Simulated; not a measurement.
BN

```
B N
1.0
     1.16892   -2.04570   -0.23155
    -2.35612   -0.00263    0.23150
    -0.91573    0.53062   -9.18094
B N
3 3
Cartesian
  -0.9131 0.5291 -9.1544
  -1.7890 -0.3314 -6.0169
  -0.3087 -1.1893 -3.1109
  -0.9196 -0.8354 -9.2358
  -0.6083 0.3525 -6.0983
  -1.4841 -0.5081 -2.9609
```

Space group R3m (the run itself found P1); a cell that goes back to a database of computed crystals (as listed there, or changed since), not necessarily the ambient phase; started from the database structure prototype, which need not be the ambient phase; changed on purpose from its base cell (hydrostatic strain -5.3%); computed pressure about 57 GPa in this cell.

All numbers below come from DFT, r2SCAN, plane waves, PAW.

Core electrons are frozen (PAW), and the valence fields are smoothed inside the atomic spheres.

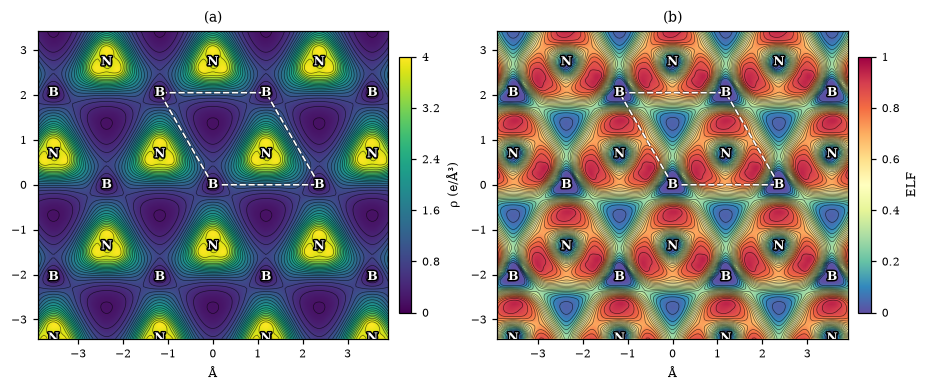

Figure 1. (a) valence charge density (pseudo); (b) ELF on the (001) plane of the conventional cell.

**What do the fields say about this system?**

The plane passes through B and N nuclei. B–N (1.37 Å): ρ at the midpoint is about 2.2 e/Å³; the ELF peaks at about 0.95 between the atoms (a shared but strongly polarised pair). Between the atoms the lowest density in this plane is 0.18 e/Å³.

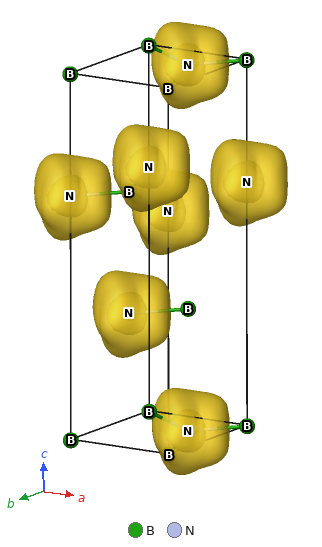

Figure 2. Isosurface of the ELF at 0.7 (yellow), seen at an oblique angle. Only the valence region is drawn (cores and ρ < 0.01 e/Å³ removed). Sticks mark near contacts.

**Identify the bonds, lone pairs and shells in this picture.**

At this value the surface marks out three regions on N in which the atom's valence shell and bonds are merged, counted in one cell of 6 atoms. Regions shared between cells count once.

**Metal or insulator at this level of theory?**

It is gapped, with a Kohn–Sham gap of 4.8 eV at the computed k-points, an upper bound to the gap of this method.

The r2SCAN single point behind this (2 atoms in its input) took 7.8 s of wall time on 4 threads of Arm Neoverse V2, with a peak memory of 0.5 GiB. Command: `dft run input.yaml --threads 4 --pin off --max-ram 4608MiB --backend cpu --events-out ev --progress --plain --runs-dir out`. The host was shared, so the time is rough. The program was a development build.
